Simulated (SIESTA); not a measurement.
## A series of single points on Pb

System: Pb (2 atoms in the cell).
Method: Kohn-Sham DFT of a periodic cell, PBEsol, PseudoDojo 0.4 standard, converted to PSML, no spin polarisation (SIESTA 5.4.2).

The 7 runs differ only in the geometry, by an even scaling of the cell at fixed fractional positions. The structure derives from a Materials Project entry.

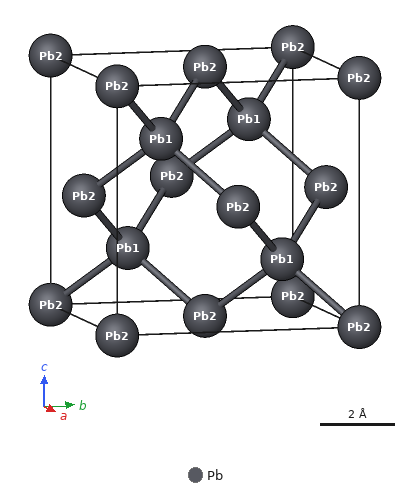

Figure 1. The structure of run 4 (ball-and-stick view of the cell 4 times as large as that of the calculation, set on its symmetry axes, seen slightly off an axis; atoms are numbered from 1 in the order of the input). An atom can appear more than once, as a periodic image.

**Input of run 4**
```
SystemName                      Pb
SystemLabel                     Pb
NumberOfSpecies                 1
NumberOfAtoms                   2
%block ChemicalSpeciesLabel
  1  82 Pb
%endblock ChemicalSpeciesLabel

LatticeConstant                 1.0 Ang
%block LatticeVectors
     0.0000000000     3.4390000555     3.4390000555
     3.4390000555     0.0000000000     3.4390000555
     3.4390000555     3.4390000555     0.0000000000
%endblock LatticeVectors
AtomicCoordinatesFormat         Fractional
%block AtomicCoordinatesAndAtomicSpecies
     0.2500000000     0.2500000000     0.2500000000  1  Pb
     0.0000000000     0.0000000000     0.0000000000  1  Pb
%endblock AtomicCoordinatesAndAtomicSpecies

%block kgrid.MonkhorstPack
    7   0   0  0.0
    0   7   0  0.0
    0   0   7  0.0
%endblock kgrid.MonkhorstPack
XC.Functional                   GGA
XC.Authors                      PBEsol
PAO.BasisSize                   DZP
PAO.EnergyShift                 0.003 Ry
Mesh.Cutoff                     500 Ry
OccupationFunction              FD
ElectronicTemperature           0.05 eV
MaxSCFIterations                120
SCF.MustConverge                false
SCF.Mixer.Method                Pulay
SCF.Mixer.Weight                0.25
SCF.Mixer.History               8
SCF.DM.Tolerance                5.0e-05
SCF.H.Tolerance                 1.0e-03 eV
WriteForces                     true
Charge.Mulliken                 end
%block PAO.Basis
  Pb 4
  n=6 0 2
    6.155 0.000
  n=6 1 2
    8.826 0.000
  n=5 2 2
    4.164 0.000
  n=6 2 1
    8.826
%endblock PAO.Basis
```

Command:
```bash
siesta Pb.fdf > Pb.out 2>&1
```

Run 2 differs from it as follows:
```diff
-     0.0000000000     3.4390000555     3.4390000555
-     3.4390000555     0.0000000000     3.4390000555
-     3.4390000555     3.4390000555     0.0000000000
+     0.0000000000     3.3925213842     3.3925213842
+     3.3925213842     0.0000000000     3.3925213842
+     3.3925213842     3.3925213842     0.0000000000
```

**Results, with one run withheld**

```csv
run,volume per atom (Å³),"free energy per atom, from the lowest run given (meV)",pressure (GPa)
1,38.232,33.98,3.39
2,39.045,?,?
3,39.859,8.94,1.64
4,40.672,2.63,0.87
5,41.486,0.00,0.19
6,42.299,0.85,−0.37
7,43.112,4.06,−0.90
```

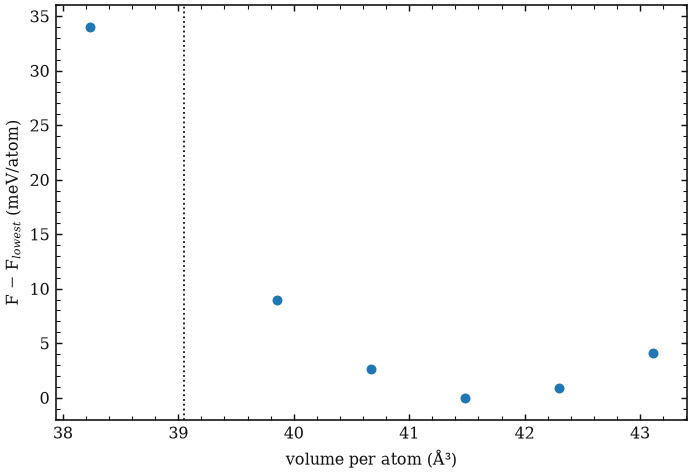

Figure 2. Free energy per atom of the runs given; the dotted line marks run 2.

What should run 2 give?

A cubic polynomial in V^(−2/3) (the Birch–Murnaghan form), fitted to the 6 runs given, misses them by at most 0.15 meV per atom. With x = V^(−2/3) − 0.08425 Å⁻², it reads F = 1.6478 + 3001.3 x + 1.3489e+06 x² + 1.0324e+07 x³ (meV per atom). At run 2 it gives 19.13 meV per atom, and the run itself gives 19.26. The slope of the fit gives a pressure −dF/dV of 2.46 GPa there, and the run prints 2.46 GPa. The fit has its minimum at 41.727 Å³ per atom, where V d²F/dV² gives 31 GPa: the bulk modulus at this level, since symmetry fixes the shape and the positions.

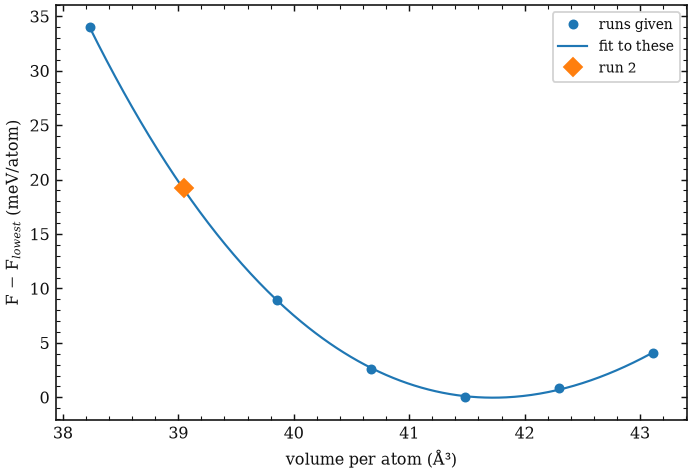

Figure 3. The fit and the withheld run.

**Some lines of the output (run 2)**
```
[...]
outcell: Cell volume (Ang**3)        :     78.0904
stepf: Fermi-Dirac step function
siesta: Etot    =     -3822.841262
siesta: FreeEng =     -3822.847348
        iscf     Eharris(eV)        E_KS(eV)     FreeEng(eV)     dDmax    Ef(eV) dHmax(eV)
siesta: E_KS(eV) =            -3822.9487
siesta: E_KS - E_eggbox =     -3822.9487
siesta: Etot    =     -3822.948669
siesta: FreeEng =     -3822.954726
siesta:         Fermi =      -4.235608
siesta: Cell volume =         78.090423 Ang**3
    Orbital volume contribution        =           3.092403 eV
```

Notes: Points of doubt noted for this run: mulliken charges mean little with such far-reaching orbitals. Spin–orbit coupling is left out, which matters for Pb. With a small basis of atomic orbitals these values can differ much from converged plane-wave results.

Time and hardware: 7 timed runs behind this (PBEsol single point; inputs of 2 atoms) took 19 to 24 s of wall time each (median 21 s), on one thread of Intel Xeon 6975P-C (Granite Rapids). Launch command of the longest: `siesta < Pb.fdf > Pb.out 2>&1`. The hosts were shared with other jobs.
